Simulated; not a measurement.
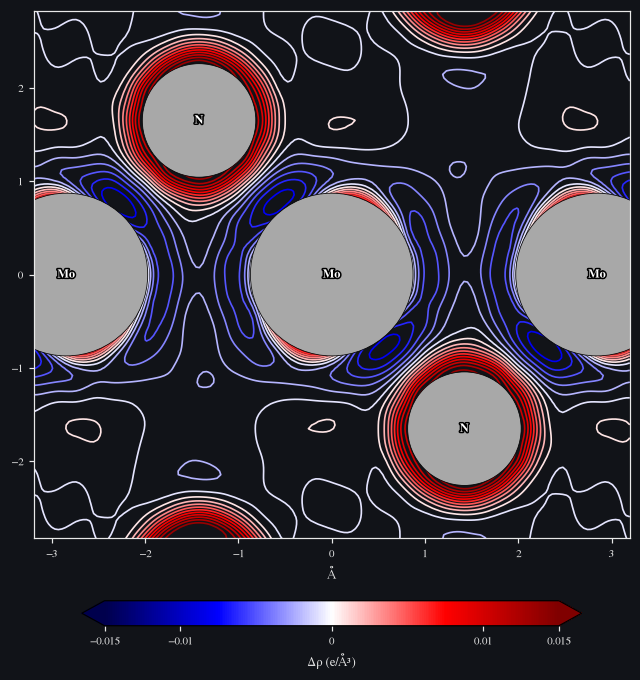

MoN. Difference of the valence pseudo-densities of two functionals at the same geometry, on the (110) plane of the calculation cell: PBE less LDA.

Both computed with an electronic-structure code (plane waves, PAW), on the same k-point mesh. Grey discs cover the atomic cores.

```
Mo N
1.0
     2.85921    0.00000    0.00000
    -1.42960    2.47615    0.00000
     0.00000    0.00000    5.68472
Mo N
2 2
Cartesian
  0.0000 0.0000 0.0000
  0.0000 0.0000 2.8424
  1.4296 0.8254 1.4212
  0.0000 1.6508 4.2635
```

Q: Where does the change of functional move the electrons?

A: Against LDA, PBE gives less density around Mo (−0.005 e/Å³ on average at 1.1 Å from the nucleus), more density around N (+0.007 e/Å³ on average at 0.8 Å from the nucleus) and a change of −0.007 e/Å³ at the midpoint of Mo–N.

Wall time of the runs with 4 atoms in the input: LDA single point, 33 s; PBE single point, 33 s. They ran on one thread of Intel Xeon 6975P-C (Granite Rapids). This isn't a like-for-like benchmark. The hosts were shared, so the times are rough. The program was a development build.
